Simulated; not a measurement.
System: Ga₂AsP, space group R3m (No. 160).

Starting cell:
```xyz
12
Lattice="-1.9611 -3.3967 0.0000 1.9611 -3.3967 0.0000 0.0000 0.0000 19.2259" Properties=species:S:1:pos:R:3 pbc="T T T"
Ga    0.0000   -6.7934   11.5942
Ga    0.0000   -2.2645   18.0029
Ga    0.0000   -4.5289    5.1856
Ga    0.0000   -6.7934    2.0789
Ga    0.0000   -2.2645    8.4875
Ga    0.0000   -4.5289   14.8961
P     0.0000   -6.7934    4.4347
P     0.0000   -2.2645   10.8433
P     0.0000   -4.5289   17.2519
As    0.0000   -6.7934   14.0418
As    0.0000   -2.2645    1.2245
As    0.0000   -4.5289    7.6331
```

Computed with an electronic-structure code: rigid slide of a crystal across a plane by tilting cell vector c, one fault a cell, unrelaxed, by plane-wave density functional theory with PAW datasets, free energies less that of the undisturbed cell; scalar-relativistic. Level: PBEsol, no spin polarisation.

| setting | value |
| --- | --- |
| wave cutoff | 420 eV |
| k mesh | 8×8×2 |
| occupations | Gaussian |
| smearing width | 0.05 eV |
| k shift | (0, 0, 0) (mesh steps) |
| start | relaxed |
| height of the cut | 0 (fraction of cell vector c) |
| slip vector | (1, 0) (multiples of cell vectors a and b) |

The points at slip 0.6, 0.7, 0.8 and 0.9 follow from computed ones by symmetry.

Predict the fault energy and shear traction against slip. The slip takes the values 0.0, 0.1, 0.2, 0.3, 0.4, 0.5, 0.6, 0.7, 0.8, 0.9.

The highest fault energy among the points, a lower bound to the barrier to rigid slip along this vector, is 1240 mJ/m² at slip 0.5; no local minimum, hence no metastable fault, shows among the points. The shear traction goes from 0.00 GPa at slip 0.0 to −3.71 GPa at 0.9, not monotonically, with a high of 10.49 GPa at 0.3 and a low of −10.49 GPa at 0.7. The spacing at cut is 2.45 Å.

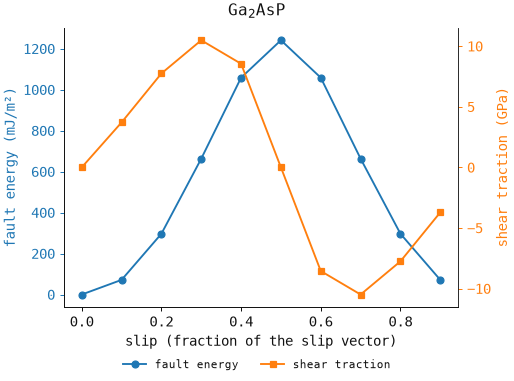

Note: gap closes along the scan on a mesh chosen for the insulator.

Timing: 6 of the runs behind this (PBEsol single point; inputs of 12 atoms) needed 12 to 47 s of wall time each (median 32 s), on 2 threads of Intel Xeon 6975P-C (Granite Rapids). Launch command: `dft run input.yaml --threads 2 --pin off --max-ram 5120MiB --backend cpu --events-out ev --progress --plain --runs-dir out`. The hosts were shared, and the program was a development build.
